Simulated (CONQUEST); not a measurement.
# MoS$_{2}$: 7 runs along one coordinate

System: MoS$_{2}$ (P-3m1, 6 atoms in the cell).
Method: Kohn-Sham DFT of a periodic cell, PBEsol, PseudoDojo NC PBEsol, no spin polarisation (CONQUEST 1.3).

The 7 runs differ only in the geometry, by an even scaling of the cell at fixed fractional positions. The structure derives from a Materials Project entry.

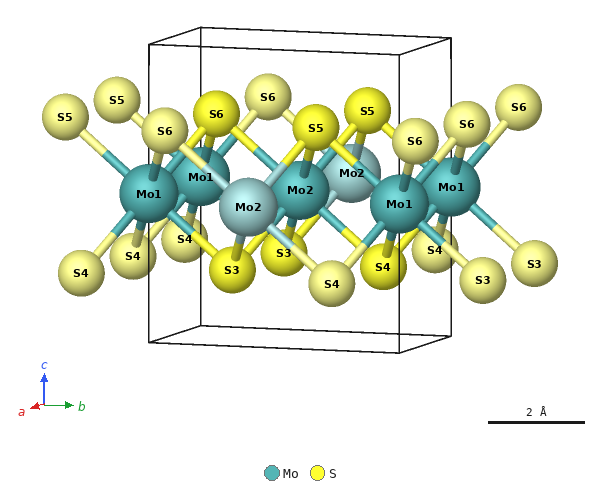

Figure 1. The structure of run 4 (ball-and-stick view of the cell of the calculation, seen slightly off an axis; neighbours outside the cell are drawn fainter; atoms are numbered from 1 in the order of the input).

## Input of run 4
```
IO.Title MoS2
IO.Coordinates coords.dat
IO.FractionalAtomicCoords T
IO.Iprint 2
IO.Iprint_init 1
General.NumberOfSpecies 2
General.PseudopotentialType hamann
AtomMove.TypeOfRun static
AtomMove.FullStress T
Grid.PointsAlongX 32
Grid.PointsAlongY 60
Grid.PointsAlongZ 60
DM.SolutionMethod diagon
Diag.MPMesh T
Diag.GammaCentred T
Diag.MPMeshX 8
Diag.MPMeshY 5
Diag.MPMeshZ 4
Diag.kT 0.00183747
minE.SCTolerance 1e-6
SC.MaxIters 100
IO.AtomChargeOutput T
%block ChemicalSpeciesLabel
1 95.940 Mo
2 32.070 S
%endblock
```

Command:
```bash
OMP_NUM_THREADS=1 Conquest
```

Lattice vectors (Å) and fractional positions of run 4:
```
   3.227465    0.000000    0.000000
   0.000000    5.590133    0.000000
   0.000000    0.000000    6.312473
Mo  0.000000  0.000000  0.500000
Mo  0.500000  0.500000  0.500000
S   0.000000  0.333333  0.255319
S   0.500000  0.833333  0.255319
S   0.000000  0.666667  0.744681
S   0.500000  0.166667  0.744681
```

Run 2 has the same physical settings and fractional positions; its lattice vectors (Å) are:
```
   3.183845    0.000000    0.000000
   0.000000    5.514581    0.000000
   0.000000    0.000000    6.227159
```

## Results, with one run withheld

| run | volume per atom (Å³) | free energy per atom, from the lowest run given (meV) | pressure (GPa) |
| --- | --- | --- | --- |
| 1 | 17.843 | 21.93 | 8.14 |
| 2 | 18.222 | ? | ? |
| 3 | 18.602 | 0.00 | 1.34 |
| 4 | 18.982 | 0.55 | −1.75 |
| 5 | 19.361 | 7.71 | −4.19 |
| 6 | 19.741 | 20.47 | −6.55 |
| 7 | 20.120 | 38.48 | −8.67 |

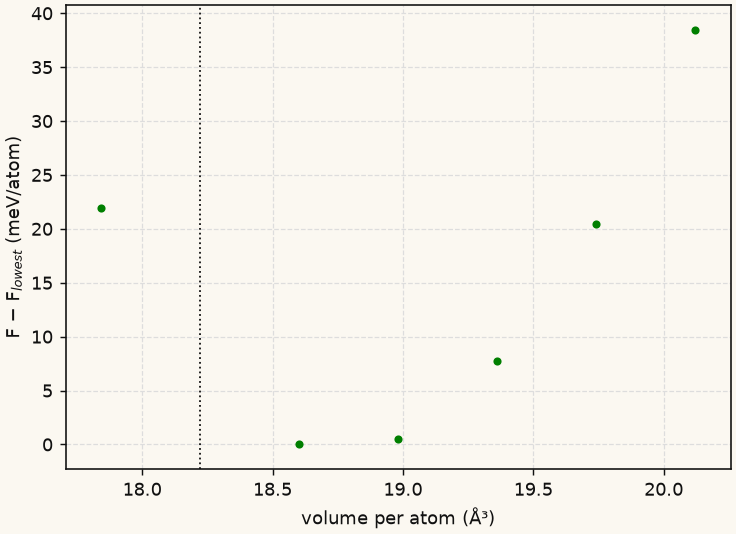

Figure 2. Free energy per atom of the runs given; the dotted line marks run 2.

Estimate the energy of run 2 from the others.

A cubic polynomial in V^(−2/3) (the Birch–Murnaghan form), fitted to the 6 runs given, misses them by at most 0.06 meV per atom. With x = V^(−2/3) − 0.14003 Å⁻², it reads F = 1.8688 − 3062.3 x + 9.4152e+05 x² + 3.4698e+06 x³ (meV per atom). At run 2 it gives 6.82 meV per atom, and the run itself gives 6.92. The slope of the fit gives a pressure −dF/dV of 4.56 GPa there, and the run prints 4.55 GPa. The fit has its minimum at 18.759 Å³ per atom, where V d²F/dV² gives 146 GPa. Cell shape and fractional positions are held, so this is the stiffness under even scaling; the relaxed bulk modulus wasn't computed and can be far lower in a crystal of layers, chains or molecules like this one.

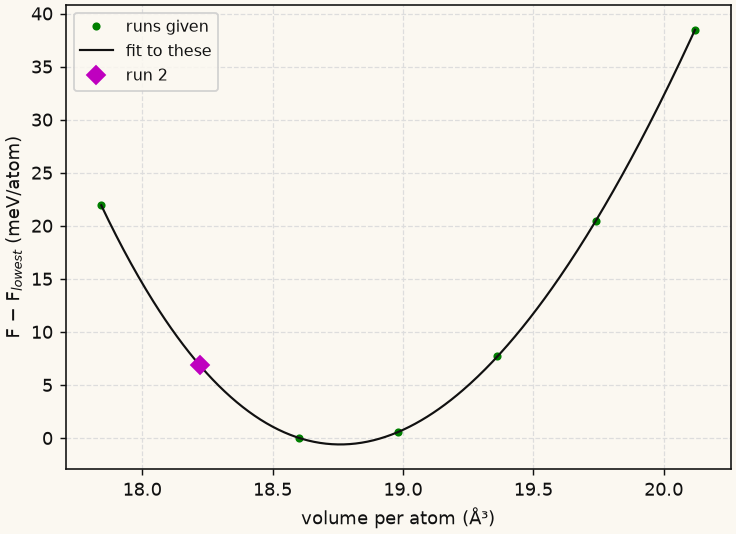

Figure 3. The fit and the withheld run.

## Some lines of the output (run 2)
```
[...]
          DFT Total Energy                 :      -184.702379319264935 Ha
          Free Energy (E-TS)               :      -184.704202660959652 Ha
          DFT Total Energy                 :      -184.702992628279219 Ha
          Free Energy (E-TS)               :      -184.704081650835661 Ha
          DFT Total Energy                 :      -184.703361436998392 Ha
          Free Energy (E-TS)               :      -184.704075374008426 Ha
          DFT Total Energy                 :      -184.703395649555119 Ha
          Free Energy (E-TS)               :      -184.704073763530687 Ha
          DFT Total Energy                 :      -184.703406122091167 Ha
          Free Energy (E-TS)               :      -184.704073962945273 Ha
          DFT Total Energy                 :      -184.703406331897099 Ha
      | Free Energy as E-TS      =      -184.704073962945273 Ha
      |* DFT total energy        =      -184.703406331897099 Ha
    force: Average pressure:      4.55466699 GPa
```

Notes: With a small basis of atomic orbitals these values can differ much from converged plane-wave results.

Timing: 7 timed runs behind this (PBEsol equation of state) needed 90 to 97 s of wall time each (median 96 s), on one thread of Intel Xeon Platinum 8375C (Ice Lake). The hosts were shared with other jobs.
